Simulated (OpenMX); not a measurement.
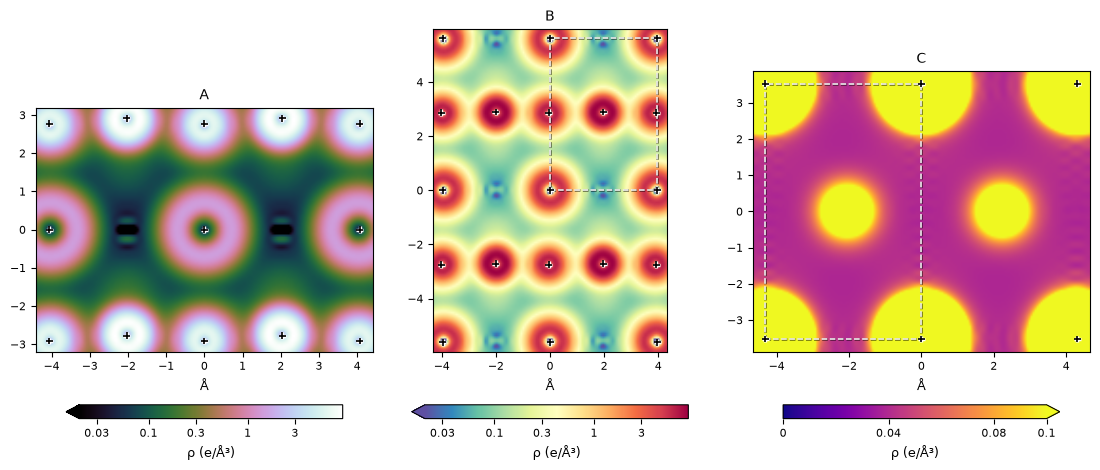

The valence electron density of 3 systems, each on a plane through atoms (crosses mark nuclei in the plane).

All numbers below come from Kohn-Sham DFT of a periodic cell, PBE, OpenMX 2013 PBE set (OpenMX 3.8.5).

System 1: BaTiO3, the (010) plane of the conventional cell. Space group Amm2; not relaxed (largest force 0.6 eV/Å); computed pressure about −3 GPa in this cell.

```xyz
10
Lattice="4.0652 0.0000 0.0000 0.0000 5.7873 0.0000 0.0000 0.0000 5.6903" Properties=species:S:1:pos:R:3 pbc="T T T"
Ba    0.0000    0.0000    0.0000
Ba    0.0000    2.8936    2.8451
Ti    2.0326    2.8936    0.0706
Ti    2.0326    0.0000    2.9157
O     2.0326    4.3017    1.4143
O     2.0326    1.4080    4.2594
O     2.0326    1.4856    1.4143
O     2.0326    4.3792    4.2594
O     0.0000    0.0000    2.7735
O     0.0000    2.8936    5.6186
```

System 2: Sr, the (100) plane of the conventional cell. Space group P-1; changed on purpose from its base cell (scf.Mixing.History and scf.Mixing.StartPulay = 3 3; atoms moved at random by about 0.1 A).

System 3: TiPbO3, the (011̄) plane of the conventional cell. Space group P1; a structure from a database of computed crystals, not necessarily the ambient phase; changed on purpose from its base cell (atoms moved at random by about 0.05 A); not relaxed (largest force 0.5 eV/Å).

```cif
data_structure
_symmetry_space_group_name_H-M 'P 1'
_symmetry_Int_Tables_number 1
_cell_length_a 3.9690
_cell_length_b 3.9690
_cell_length_c 3.9690
_cell_angle_alpha 90.000
_cell_angle_beta 90.000
_cell_angle_gamma 90.000
_cell_volume 62.53
loop_
_atom_site_label
_atom_site_type_symbol
_atom_site_fract_x
_atom_site_fract_y
_atom_site_fract_z
_atom_site_occupancy
Pb1 Pb 0.00748 0.99342 0.99525 1
Ti1 Ti 0.50395 0.50385 0.51467 1
O1 O 0.99577 0.50593 0.50395 1
O2 O 0.50259 0.49524 0.98980 1
O3 O 0.50440 0.99824 0.50542 1
```

**Which map belongs to which system?**

Panel A is system 1, BaTiO3: the plane holds Ba, Ti and O. Ba–O (2.77 Å): ρ at the midpoint is about 0.21 e/Å³, with its minimum of 0.18 e/Å³ about 1.5 Å from Ba. Panel B is system 3, TiPbO3: the plane holds Pb, Ti and O. Pb–O (2.75 Å): ρ at the midpoint is about 0.2 e/Å³. Panel C is system 2, Sr: the plane holds Sr. Sr–Sr (4.31 Å): ρ is about 0.04 e/Å³ halfway.

Time and hardware: 3 timed runs behind this (inputs of 2 to 5 atoms) took 17 s to 5.8 min of wall time each, on 1 to 8 threads of Arm Neoverse N1 or Arm Neoverse V1. Among them: PBE band structure, 5.2 min on one thread; PBE single point, 5.8 min on one thread. Launch command of the longest: `openmx TiPbO3.dat -nt 1 > TiPbO3.std`. This isn't a like-for-like benchmark. Some hosts were shared, so the times are rough.
